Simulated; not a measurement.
System: HgTe, space group P3_121 (No. 152).

Input file:
```
crystal:
  lattice:
    - [4.43682106, 0.0, 0.0]
    - [-2.21841053, 3.84239975, 0.0]
    - [0.0, 0.0, 10.0631574623]
  atoms:
    - { symbol: Hg, position: [0.3584062894, 0.3584062894, 0.0] }
    - { symbol: Hg, position: [0.0, 0.6415937106, 0.6666666667] }
    - { symbol: Hg, position: [0.6415937106, 0.0, 0.3333333333] }
    - { symbol: Te, position: [0.4509110351, 0.4509110351, 0.5] }
    - { symbol: Te, position: [0.0, 0.5490889649, 0.1666666667] }
    - { symbol: Te, position: [0.5490889649, 0.0, 0.8333333333] }
basis:
  ecutwfc: 420
kpoints:
  mp_grid: { grid: [12, 12, 4] }
hamiltonian:
  xc: lda
scf:
  occupations: { method: fixed }
output:
  forces: true
  stress: true
  eigenvalues: true
  polarization: {}
elastic:
  mode: relaxed_ion
  stencil: two_point
```

Run as:
```bash
dft run input.yaml --threads 4 --pin off --max-ram 12288MiB --backend cpu --events-out ev --progress --plain --runs-dir out
```

How it was computed, with an electronic-structure code: proper piezoelectric stress tensor of an insulator from Berry phases at small strains, Voigt columns xx yy zz yz xz xy, Cartesian axes of the cell vectors; plane waves with PAW datasets, Γ-centred k mesh. Level: LDA, no spin polarisation.

```tsv
setting	value
wave cutoff	420 eV
k mesh	12×12×4
occupations	fixed
pressure	0 GPa
ions	relaxed
strain amplitude	0.002
```

Describe the result: the piezoelectric tensor e in Voigt notation.

The largest components, equal in size at 0.772 C/m², are e14 and e25. Five components exceed 1 % of the largest: e11 = −0.265, e12 = 0.265, e14 = 0.772, e25 = −0.772, e26 = 0.265 C/m².

```tsv
	xx	yy	zz	yz	xz	xy
x	-0.265	0.265	0.000	0.772	0.000	0.000
y	0.000	0.000	0.000	0.000	-0.772	0.265
z	0.000	0.000	0.000	0.000	0.000	0.000
```

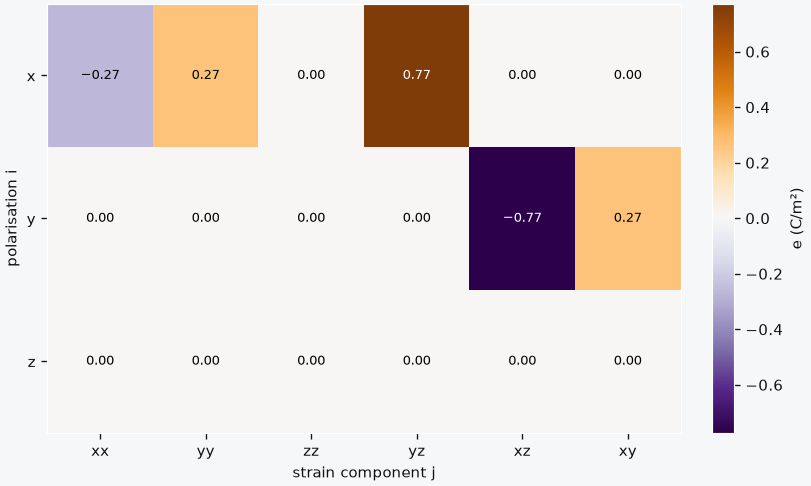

Limits of the calculation: a crossing between the sampled k points may be missed.

Run time: the LDA elastic-constant run behind this (6 atoms in its input) took 21 min on 4 threads of virtual AMD Turin (Zen 5), with a peak memory of 2.6 GiB. The host was shared, and the program was a development build.
